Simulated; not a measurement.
A periodic structure is given below.

```cif
data_structure
_symmetry_space_group_name_H-M 'P 1'
_symmetry_Int_Tables_number 1
_cell_length_a 4.3522
_cell_length_b 4.3522
_cell_length_c 4.3522
_cell_angle_alpha 90.000
_cell_angle_beta 90.000
_cell_angle_gamma 90.000
_cell_volume 82.44
loop_
_atom_site_label
_atom_site_type_symbol
_atom_site_fract_x
_atom_site_fract_y
_atom_site_fract_z
_atom_site_occupancy
W1 W 0.00000 0.00000 0.00000 1
N1 N 0.50000 0.00000 0.00000 1
W2 W 0.00000 0.50000 0.50000 1
N2 N 0.50000 0.50000 0.50000 1
W3 W 0.50000 0.00000 0.50000 1
N3 N 0.00000 0.00000 0.50000 1
W4 W 0.50000 0.50000 0.00000 1
N4 N 0.00000 0.50000 0.00000 1
```

Question: Interpret the file: composition, symmetry and coordination.

Answer: The structure is one of WN. The lattice is face-centred cubic and the space group Fm-3m (No. 225). Type of structure: rock salt (NaCl type). With Z = 4, the cell contains 4 W, 4 N. Each W atom is coordinated by six N in an octahedral arrangement at 2.18 Å. About every N there are six W in an octahedral arrangement at 2.18 Å. Not all metal-metal contacts are counted. The bonds build a three-dimensional framework.

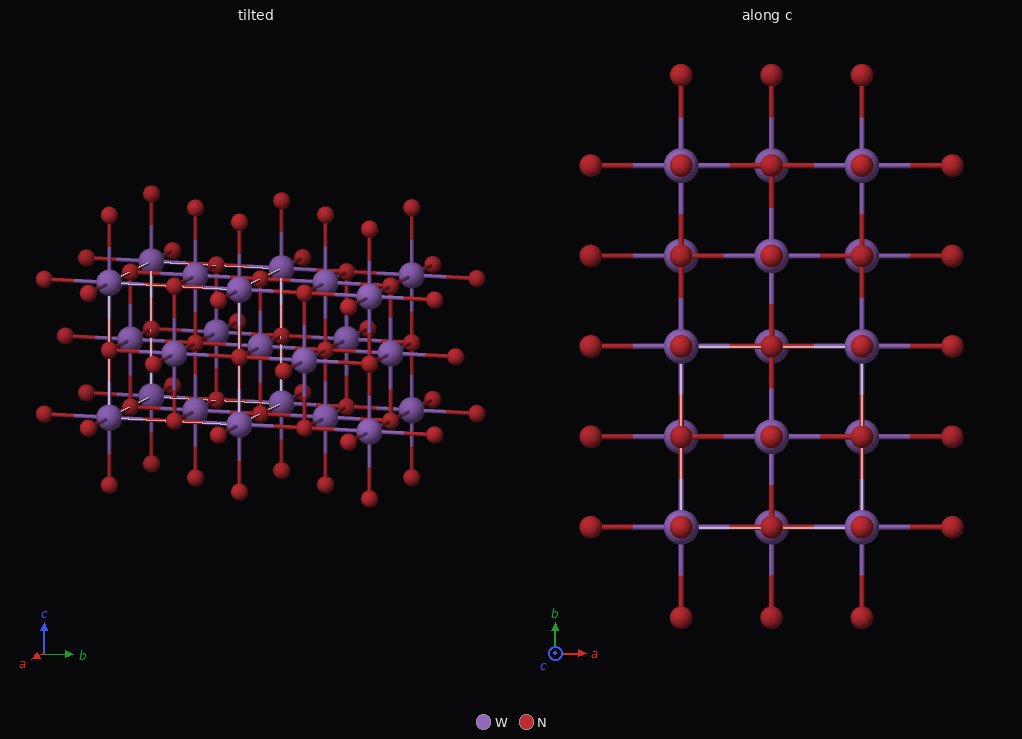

This ball-and-stick model is shown slightly off an axis and along the c axis. The picture spans 1×2×1 cells, one conventional unit cell being drawn with solid lines. Some neighbours outside the box are added. Colours: tungsten purple, nitrogen red.

It goes back to a structure as deposited in the Crystallography Open Database. Earlier steps of the study may have refined or changed the cell and positions. It was the input of a calculation with the program.

Time and hardware: the PBE single point behind this (2 atoms in its input) took 23 s (wall time) on one thread of Arm Neoverse V1. The command was `dft run input.yaml --threads 1 --pin off --max-ram 2560MiB --backend cpu --events-out ev --progress --plain --runs-dir out`. The host was shared, and the program was a development build.
